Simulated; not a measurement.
System: Si₂W (space group I4/mmm).

Calculation: plane-wave DFT, no spin polarisation; energies at scaled volumes of the given cell, shape and fractions fixed, counted from the fit's minimum, third-order Birch-Murnaghan fit. All runs: no spin polarisation.

```csv
setting,value
k mesh,12×12×12
occupations,Fermi–Dirac
smearing width,0.05 eV
potentials,built-in PAW
```

Settings that differ: r2SCAN: density cutoff 2000 eV, wave cutoff 500 eV; PBEsol: density cutoff 1680 eV, wave cutoff 420 eV.

What does the calculation give for the pressure against volume, with one curve for each functional? The cases: r2SCAN; PBEsol.

The fitted equilibrium volumes, smallest first, are PBEsol 13.364, r2SCAN 13.409 Å³/atom. The fitted bulk moduli, smallest first, are PBEsol 235.4, r2SCAN 237.9 GPa. For r2SCAN, the pressure falls from 15.28 GPa at volume 12.67 Å³/atom to −13.13 GPa at 14.29 Å³/atom, and changes sign near 13.41 Å³/atom. For PBEsol, the pressure falls from 14.11 GPa at volume 12.67 Å³/atom to −13.58 GPa at 14.29 Å³/atom, and changes sign near 13.37 Å³/atom.

r2SCAN:
| volume (Å³/atom) | pressure (GPa) |
| --- | --- |
| 12.67 | 15.28 |
| 12.94 | 9.18 |
| 13.21 | 3.71 |
| 13.48 | −1.21 |
| 13.75 | −5.62 |
| 14.02 | −9.58 |
| 14.29 | −13.13 |

PBEsol:
| volume (Å³/atom) | pressure (GPa) |
| --- | --- |
| 12.67 | 14.11 |
| 12.94 | 8.16 |
| 13.21 | 2.82 |
| 13.48 | −1.97 |
| 13.75 | −6.27 |
| 14.02 | −10.12 |
| 14.29 | −13.58 |

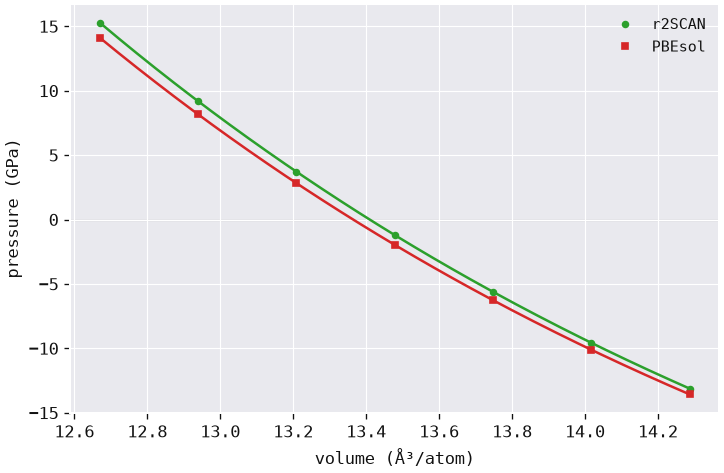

Keep in mind: shape and atomic fractions are frozen while scaling, which makes layered, chain and framework solids too stiff.

Wall times with 3 atoms in the input: PBEsol single point (7 runs), 3.2 to 4.8 s each; r2SCAN single point (7 runs), 9.4 to 12 s each; PBEsol equation of state, 28 s; r2SCAN equation of state, 74 s. They ran on 2 threads of Intel Xeon at 2.7 GHz. Each time covers all that its run computed. The hosts were shared, so the times are rough. The program was a development build.
